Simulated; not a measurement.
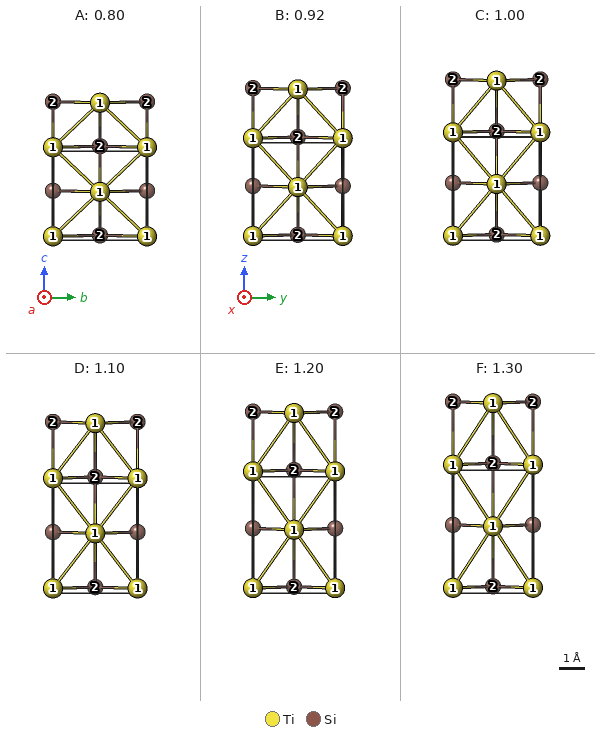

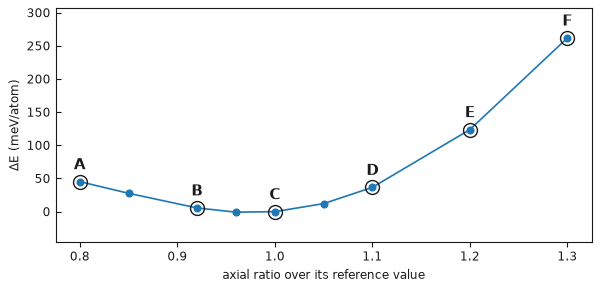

Crystalline TiSi (Amm2): the ratio of the cell's length along z to its lengths across, counted as 1 for the reference, is changed at fixed volume (a c/a path), with the atoms kept at their fractional coordinates. x, y and z are the Cartesian axes of the input. The lettered frames are marked on the plot. The picture is a ball-and-stick view of the conventional cell (2 times the calculation's cell), repeated 1 × 1 × 2 with one cell outlined, seen along the a axis. Lengths and directions refer to the drawn axes.

Theory: DFT r2SCAN, scalar-relativistic, plane waves, PAW. Set-up: plane-wave cutoff 500 eV; k-point mesh 14 × 20 × 20; occupations gaussian; smearing width 0.15 eV; no spin polarisation. Energies (free energies at the smearing named) are counted from the cell as listed in its source, which wasn't relaxed.

Describe the profile.

The lowest computed point lies at the relative ratio 0.96 (−0.8 meV/atom). At the ends of the scan the energy is 45.2 meV/atom (0.80) and 261.9 meV/atom (1.30). The unrelaxed reference is under a pressure of −1.9 GPa. The distortion keeps the space group Amm2. At the relative ratio 1.30 the cell of the drawing goes a 3.799 → 3.481 Å, b 3.613 → 3.311 Å, c 4.279 → 5.097 Å.

The computed points:

```tsv
axial ratio over its reference value	ΔE (meV/atom)
0.80	45.2
0.85	27.6
0.92	5.7
0.96	−0.8
1.00	0.0
1.05	12.1
1.10	36.6
1.20	123.7
1.30	261.9
```

Cost: 8 of the runs behind this (r2SCAN single point; inputs of 2 atoms) needed 69 to 99 s of wall time each (median 82 s), on one thread of Arm Neoverse V1. Launch command: `dft run input.yaml --threads 1 --pin off --max-ram 2560MiB --backend cpu --events-out ev --progress --plain --runs-dir out`. The hosts were shared, and the program was a development build.
